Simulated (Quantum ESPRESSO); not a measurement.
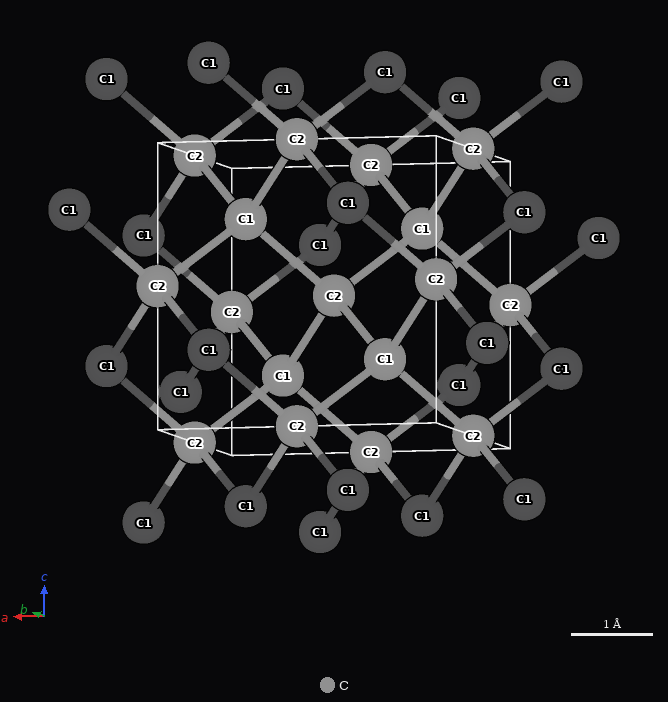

*The structure (ball-and-stick view of the cell 4 times as large as that of the calculation, set on its symmetry axes, seen at an oblique angle; neighbours outside the cell are drawn fainter; atoms are numbered from 1 in the order of the input).*

# C: single-point calculation (part 1 of 2)

The run: single-point calculation of C (Fd-3m, 2 atoms in the cell). Method and program: Kohn-Sham DFT of a periodic cell, rev-vdW-DF2, PseudoDojo 0.4.1 SR PBE standard, no spin polarisation (Quantum ESPRESSO 7.5).

The structure derives from an entry of the Crystallography Open Database. The volume is scaled by 1.02.

Output
```
This program is part of the open-source Quantum ESPRESSO suite
     for quantum simulation of materials; please cite
         "P. Giannozzi et al., J. Phys.:Condens. Matter 21 395502 (2009);
         "P. Giannozzi et al., J. Phys.:Condens. Matter 29 465901 (2017);
         "P. Giannozzi et al., J. Chem. Phys. 152 154105 (2020);
          URL
     in publications or presentations arising from this work. More details at

     IMPORTANT: XC functional enforced from input :
     Exchange-correlation= VDW-DF2-B86R
                           (   1   4  26   0   2   0   0)
     Any further DFT definition will be discarded
     Please, verify this is what you really want

     Message from routine setup:
     using ibrav=0 with symmetry is DISCOURAGED, use correct ibrav instead

     G-vector sticks info
     --------------------
     sticks:   dense  smooth     PW     G-vecs:    dense   smooth      PW
     Sum         511     511    163                 7799     7799    1411

     Using Slab Decomposition

     bravais-lattice index     =            0
     lattice parameter (alat)  =       4.7976  a.u.
     unit-cell volume          =      78.0820 (a.u.)^3
     number of atoms/cell      =            2
     number of atomic types    =            1
     number of electrons       =         8.00
     number of Kohn-Sham states=            9
     kinetic-energy cutoff     =      82.0000  Ry
     charge density cutoff     =     328.0000  Ry
     scf convergence threshold =      4.0E-10
     mixing beta               =       0.5000
     number of iterations used =            8  plain     mixing
     Exchange-correlation= VDW-DF2-B86R
                           (   1   4  26   0   2   0   0)

     celldm(1)=   4.797578  celldm(2)=   0.000000  celldm(3)=   0.000000
     celldm(4)=   0.000000  celldm(5)=   0.000000  celldm(6)=   0.000000

     crystal axes: (cart. coord. in units of alat)
               a(1) = (   0.000000   0.707107   0.707107 )
               a(2) = (   0.707107   0.000000   0.707107 )
               a(3) = (   0.707107   0.707107   0.000000 )

     reciprocal axes: (cart. coord. in units 2 pi/alat)
               b(1) = ( -0.707107  0.707107  0.707107 )
               b(2) = (  0.707107 -0.707107  0.707107 )
               b(3) = (  0.707107  0.707107 -0.707107 )

     PseudoPot. # 1 for C  read from file:
     C.upf
     Pseudo is Norm-conserving + core correction, Zval =  4.0
     Generated using ONCVPSP code by D. R. Hamann
     Using radial grid of 1248 points,  4 beta functions with:
                l(1) =   0
                l(2) =   0
                l(3) =   1
                l(4) =   1

     atomic species   valence    mass     pseudopotential
     C                 4.00    12.01100     C ( 1.00)

     48 Sym. Ops., with inversion, found (24 have fractional translation)

   Cartesian axes

     site n.     atom                  positions (alat units)
         1        C      tau(   1) = (   1.0606602   1.0606602   1.0606602  )
         2        C      tau(   2) = (   0.7071068   0.7071068   0.7071068  )

     number of k points=    84  Fermi-Dirac smearing, width (Ry)=  0.0037
                       cart. coord. in units 2pi/alat
        k(    1) = (   0.0000000   0.0000000   0.0000000), wk =   0.0009103
        k(    2) = (   0.0543928   0.0543928  -0.0543928), wk =   0.0072827
        k(    3) = (   0.1087857   0.1087857  -0.1087857), wk =   0.0072827
        k(    4) = (   0.1631785   0.1631785  -0.1631785), wk =   0.0072827
        k(    5) = (   0.2175713   0.2175713  -0.2175713), wk =   0.0072827
        k(    6) = (   0.2719641   0.2719641  -0.2719641), wk =   0.0072827
        k(    7) = (   0.3263570   0.3263570  -0.3263570), wk =   0.0072827
        k(    8) = (   0.1087857  -0.0000000   0.0000000), wk =   0.0054620
        k(    9) = (   0.1631785   0.0543928  -0.0543928), wk =   0.0218480
        k(   10) = (   0.2175713   0.1087857  -0.1087857), wk =   0.0218480
        k(   11) = (   0.2719641   0.1631785  -0.1631785), wk =   0.0218480
        k(   12) = (   0.3263570   0.2175713  -0.2175713), wk =   0.0218480
        k(   13) = (   0.3807498   0.2719641  -0.2719641), wk =   0.0218480
        k(   14) = (  -0.2719641  -0.3807498   0.3807498), wk =   0.0218480
        k(   15) = (  -0.2175713  -0.3263570   0.3263570), wk =   0.0218480
        k(   16) = (  -0.1631785  -0.2719641   0.2719641), wk =   0.0218480
        k(   17) = (  -0.1087857  -0.2175713   0.2175713), wk =   0.0218480
        k(   18) = (  -0.0543928  -0.1631785   0.1631785), wk =   0.0218480
        k(   19) = (   0.0000000  -0.1087857   0.1087857), wk =   0.0109240
        k(   20) = (   0.2175713  -0.0000000   0.0000000), wk =   0.0054620
        k(   21) = (   0.2719641   0.0543928  -0.0543928), wk =   0.0218480
        k(   22) = (   0.3263570   0.1087857  -0.1087857), wk =   0.0218480
        k(   23) = (   0.3807498   0.1631785  -0.1631785), wk =   0.0218480
        k(   24) = (   0.4351426   0.2175713  -0.2175713), wk =   0.0218480
        k(   25) = (  -0.2175713  -0.4351426   0.4351426), wk =   0.0218480
        k(   26) = (  -0.1631785  -0.3807498   0.3807498), wk =   0.0218480
        k(   27) = (  -0.1087857  -0.3263570   0.3263570), wk =   0.0218480
        k(   28) = (  -0.0543928  -0.2719641   0.2719641), wk =   0.0218480
        k(   29) = (   0.0000000  -0.2175713   0.2175713), wk =   0.0109240
        k(   30) = (   0.3263570  -0.0000000   0.0000000), wk =   0.0054620
        k(   31) = (   0.3807498   0.0543928  -0.0543928), wk =   0.0218480
        k(   32) = (   0.4351426   0.1087857  -0.1087857), wk =   0.0218480
        k(   33) = (   0.4895355   0.1631785  -0.1631785), wk =   0.0218480
        k(   34) = (  -0.1631785  -0.4895355   0.4895355), wk =   0.0218480
        k(   35) = (  -0.1087857  -0.4351426   0.4351426), wk =   0.0218480
        k(   36) = (  -0.0543928  -0.3807498   0.3807498), wk =   0.0218480
        k(   37) = (   0.0000000  -0.3263570   0.3263570), wk =   0.0109240
        k(   38) = (   0.4351426  -0.0000000   0.0000000), wk =   0.0054620
        k(   39) = (   0.4895355   0.0543928  -0.0543928), wk =   0.0218480
        k(   40) = (   0.5439283   0.1087857  -0.1087857), wk =   0.0218480
        k(   41) = (  -0.1087857  -0.5439283   0.5439283), wk =   0.0218480
        k(   42) = (  -0.0543928  -0.4895355   0.4895355), wk =   0.0218480
        k(   43) = (   0.0000000  -0.4351426   0.4351426), wk =   0.0109240
        k(   44) = (   0.5439283  -0.0000000   0.0000000), wk =   0.0054620
        k(   45) = (   0.5983211   0.0543928  -0.0543928), wk =   0.0218480
        k(   46) = (  -0.0543928  -0.5983211   0.5983211), wk =   0.0218480
        k(   47) = (   0.0000000  -0.5439283   0.5439283), wk =   0.0109240
        k(   48) = (   0.6527140  -0.0000000   0.0000000), wk =   0.0054620
        k(   49) = (   0.0000000  -0.6527140   0.6527140), wk =   0.0109240
        k(   50) = (   0.2175713   0.1087857   0.0000000), wk =   0.0218480
        k(   51) = (   0.2719641   0.1631785  -0.0543928), wk =   0.0436959
        k(   52) = (   0.3263570   0.2175713  -0.1087857), wk =   0.0436959
        k(   53) = (   0.3807498   0.2719641  -0.1631785), wk =   0.0436959
        k(   54) = (  -0.2719641  -0.3807498   0.4895355), wk =   0.0436959
        k(   55) = (   0.3263570   0.1087857   0.0000000), wk =   0.0218480
        k(   56) = (   0.3807498   0.1631785  -0.0543928), wk =   0.0436959
        k(   57) = (   0.4351426   0.2175713  -0.1087857), wk =   0.0436959
        k(   58) = (  -0.2175713  -0.4351426   0.5439283), wk =   0.0436959
        k(   59) = (  -0.1631785  -0.3807498   0.4895355), wk =   0.0436959
        k(   60) = (  -0.1087857  -0.3263570   0.4351426), wk =   0.0436959
        k(   61) = (  -0.0543928  -0.2719641   0.3807498), wk =   0.0436959
        k(   62) = (   0.0000000  -0.2175713   0.3263570), wk =   0.0218480
        k(   63) = (   0.4351426   0.1087857   0.0000000), wk =   0.0218480
        k(   64) = (   0.4895355   0.1631785  -0.0543928), wk =   0.0436959
        k(   65) = (  -0.1631785  -0.4895355   0.5983211), wk =   0.0436959
        k(   66) = (  -0.1087857  -0.4351426   0.5439283), wk =   0.0436959
        k(   67) = (  -0.0543928  -0.3807498   0.4895355), wk =   0.0436959
        k(   68) = (   0.0000000  -0.3263570   0.4351426), wk =   0.0218480
        k(   69) = (   0.5439283   0.1087857   0.0000000), wk =   0.0218480
        k(   70) = (  -0.1087857  -0.5439283   0.6527140), wk =   0.0436959
        k(   71) = (  -0.0543928  -0.4895355   0.5983211), wk =   0.0436959
        k(   72) = (   0.0000000  -0.4351426   0.5439283), wk =   0.0218480
        k(   73) = (  -0.0543928  -0.5983211   0.7071068), wk =   0.0218480
        k(   74) = (   0.0000000  -0.5439283   0.6527140), wk =   0.0218480
        k(   75) = (   0.4351426   0.2175713   0.0000000), wk =   0.0218480
        k(   76) = (  -0.2175713  -0.4351426   0.6527140), wk =   0.0436959
        k(   77) = (  -0.1631785  -0.3807498   0.5983211), wk =   0.0436959
        k(   78) = (  -0.1631785  -0.4895355   0.7071068), wk =   0.0218480
        k(   79) = (  -0.1087857  -0.4351426   0.6527140), wk =   0.0436959
        k(   80) = (  -0.0543928  -0.3807498   0.5983211), wk =   0.0436959
        k(   81) = (   0.0000000  -0.3263570   0.5439283), wk =   0.0218480
        k(   82) = (  -0.0543928  -0.4895355   0.7071068), wk =   0.0218480
        k(   83) = (   0.0000000  -0.4351426   0.6527140), wk =   0.0218480
        k(   84) = (  -0.0543928  -0.3807498   0.7071068), wk =   0.0218480

     Dense  grid:     7799 G-vectors     FFT dimensions: (  32,  32,  32)

     Initial potential from superposition of free atoms

     starting charge       7.9999, renormalised to       8.0000

     %%%%%%%%%%%%%%%%%%%%%%%%%%%%%%%%%%%%%%%%%%%%%%%%%%%%%%%%%%%%%%%%%%%%%%%%
     %                                                                      %
     % You are using vdW-DF, which was implemented by the Thonhauser group. %
     % Please cite the following two papers that made this development      %
     % possible and the two reviews that describe the various versions:     %
     %                                                                      %
     %   T. Thonhauser et al., PRL 115, 136402 (2015).                      %
     %   T. Thonhauser et al., PRB 76, 125112 (2007).                       %
     %   K. Berland et al., Rep. Prog. Phys. 78, 066501 (2015).             %
     %   D.C. Langreth et al., J. Phys.: Condens. Matter 21, 084203 (2009). %
     %                                                                      %
     % If you are calculating stress with vdW-DF, please also cite:         %
     %                                                                      %
     %   R. Sabatini et al., J. Phys.: Condens. Matter 24, 424209 (2012).   %
     %                                                                      %
     %%%%%%%%%%%%%%%%%%%%%%%%%%%%%%%%%%%%%%%%%%%%%%%%%%%%%%%%%%%%%%%%%%%%%%%%

     %%%%%%%%%%%%%%%%%%%%%%%%%%%%%%%%%%%%%%%%%%%%%%%%%%%%%%%%%%%%%%%%%%%%%%%%
     %                                                                      %
     %  vdW-DF NEWS:                                                        %
     %                                                                      %
     %  * vdW-DF3 is now available. DOI: 10.1021/acs.jctc.0c00471           %
     %    use with input_dft = 'vdW-DF3-opt1' or 'vdW-DF3-opt2'             %
     %                                                                      %
     %  * Unscreened and range-separated hybrid vdW-DF-cx functionals       %
     %    DOI: 10.1063/1.4986522 and 10.1088/1361-648X/ac2ad2               %
     %    use with input_dft = 'vdW-DF-cx0'    and 'vdW-DF-ahcx'            %
     %  * Unscreened and range-separated hybrid vdW-DF2-b86r functionals    %
     %    DOI: 10.1063/1.4986522 and DOI: 10.1103/PhysRevX.12.041003        %
     %    use with input_dft = 'vdW-DF2-br0' and 'vdW-DF2-ahbr'             %
     %                                                                      %
     %%%%%%%%%%%%%%%%%%%%%%%%%%%%%%%%%%%%%%%%%%%%%%%%%%%%%%%%%%%%%%%%%%%%%%%%

     Starting wfcs are    8 randomized atomic wfcs +    1 random wfcs

     Self-consistent Calculation

     iteration #  1     ecut=    82.00 Ry     beta= 0.50
     Davidson diagonalization with overlap
     ethr =  1.00E-02,  avg # of iterations =  4.6

     total energy              =     -24.12705395 Ry
     estimated scf accuracy    <       0.11253492 Ry

     iteration #  2     ecut=    82.00 Ry     beta= 0.50
     Davidson diagonalization with overlap
     ethr =  1.41E-03,  avg # of iterations =  1.2

     total energy              =     -24.12518749 Ry
     estimated scf accuracy    <       0.01619383 Ry

     iteration #  3     ecut=    82.00 Ry     beta= 0.50
     Davidson diagonalization with overlap
     ethr =  2.02E-04,  avg # of iterations =  2.2

     total energy              =     -24.12682609 Ry
     estimated scf accuracy    <       0.00020552 Ry

     iteration #  4     ecut=    82.00 Ry     beta= 0.50
     Davidson diagonalization with overlap
     ethr =  2.57E-06,  avg # of iterations =  5.5

     total energy              =     -24.12685256 Ry
     estimated scf accuracy    <       0.00001795 Ry

     iteration #  5     ecut=    82.00 Ry     beta= 0.50
     Davidson diagonalization with overlap
     ethr =  2.24E-07,  avg # of iterations =  2.0

     total energy              =     -24.12685559 Ry
     estimated scf accuracy    <       0.00000028 Ry

     iteration #  6     ecut=    82.00 Ry     beta= 0.50
     Davidson diagonalization with overlap
     ethr =  3.46E-09,  avg # of iterations =  2.1

     total energy              =     -24.12685505 Ry
     estimated scf accuracy    <       0.00000166 Ry

     iteration #  7     ecut=    82.00 Ry     beta= 0.50
     Davidson diagonalization with overlap
     ethr =  3.46E-09,  avg # of iterations =  2.1

     total energy              =     -24.12685515 Ry
     estimated scf accuracy    <          6.6E-09 Ry

     iteration #  8     ecut=    82.00 Ry     beta= 0.50
     Davidson diagonalization with overlap
     ethr =  8.25E-11,  avg # of iterations =  2.0

     total energy              =     -24.12685515 Ry
     estimated scf accuracy    <          1.0E-09 Ry

     iteration #  9     ecut=    82.00 Ry     beta= 0.50
     Davidson diagonalization with overlap
     ethr =  1.27E-11,  avg # of iterations =  1.0

     total energy              =     -24.12685515 Ry
     estimated scf accuracy    <          9.2E-10 Ry

     iteration # 10     ecut=    82.00 Ry     beta= 0.50
     Davidson diagonalization with overlap
     ethr =  1.15E-11,  avg # of iterations =  1.0

     total energy              =     -24.12685515 Ry
     estimated scf accuracy    <          2.5E-09 Ry

     iteration # 11     ecut=    82.00 Ry     beta= 0.50
     Davidson diagonalization with overlap
     ethr =  1.15E-11,  avg # of iterations =  1.1

     total energy              =     -24.12685515 Ry
     estimated scf accuracy    <          4.3E-10 Ry

     iteration # 12     ecut=    82.00 Ry     beta= 0.50
     Davidson diagonalization with overlap
     ethr =  5.41E-12,  avg # of iterations =  1.0

     End of self-consistent calculation

          k = 0.0000 0.0000 0.0000 (   941 PWs)   bands (ev):

    -8.2440  12.9723  12.9723  12.9723  18.5517  18.5517  18.5517  25.8458
    31.9408

          k = 0.0544 0.0544-0.0544 (   950 PWs)   bands (ev):

    -8.0824  11.9265  12.7001  12.7001  18.9078  18.9078  19.1561  25.9966
    32.2154

          k = 0.1088 0.1088-0.1088 (   962 PWs)   bands (ev):

    -7.5993   9.6908  12.0837  12.0837  19.7181  19.7181  20.1340  26.4379
    32.8288

          k = 0.1632 0.1632-0.1632 (   965 PWs)   bands (ev):
```

The rev-vdW-DF2 single point behind this (2 atoms in its input) needed 70 s of wall time on one thread of Arm Neoverse V1. The command was `OMP_NUM_THREADS=1 pw.x -in pw.in > pw.out`. The host was shared with other jobs.
